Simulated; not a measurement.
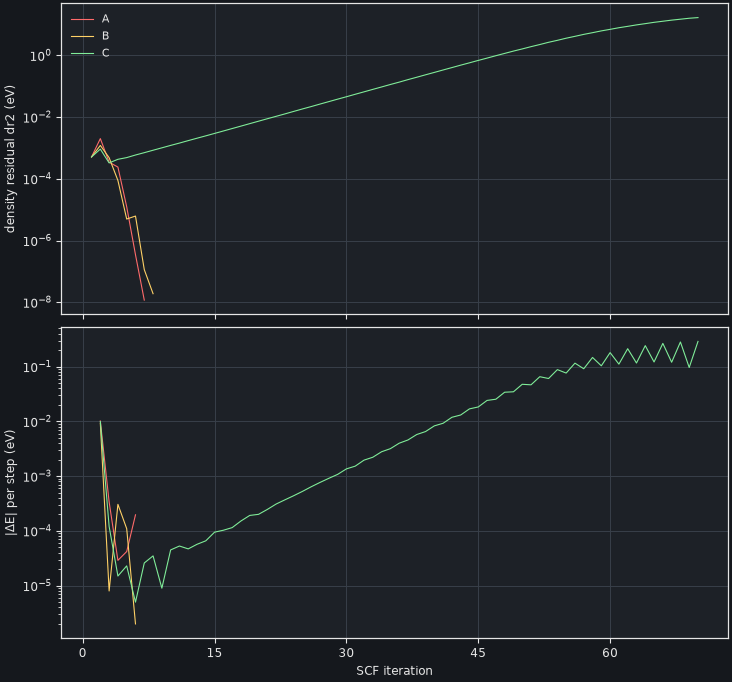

Convergence of one system under several settings.
- system: K2PtBr6 (Fm-3m, 9 atoms in the cell)
- method: DFT, PBE, PAW, plane waves, scalar-relativistic; cutoff 420 eV, 4×4×4 k-mesh, Gaussian smearing of 0.1 eV
All start from atomic densities corrected by a trained network.
Iteration limit: 70.

A: Broyden, beta 0.9, history 4, no preconditioner
B: Broyden, beta 0.3, history 8, no preconditioner
C: linear mixing, beta 1.0, Kerker

Question: How did each run end?

Answer: Run A converged in 7 iterations. Run B converged in 8 iterations. Run C stopped unconverged after 70 (divergence).

The converged runs agree in energy within 1 meV per atom.

Time and hardware: 3 timed runs behind this (inputs of 9 atoms; 1 unconverged or failed) lasted 3.3 to 28 s of wall time each, on 2 threads of Arm Neoverse V1. The hosts were shared, so the times are rough. The program was a development build.
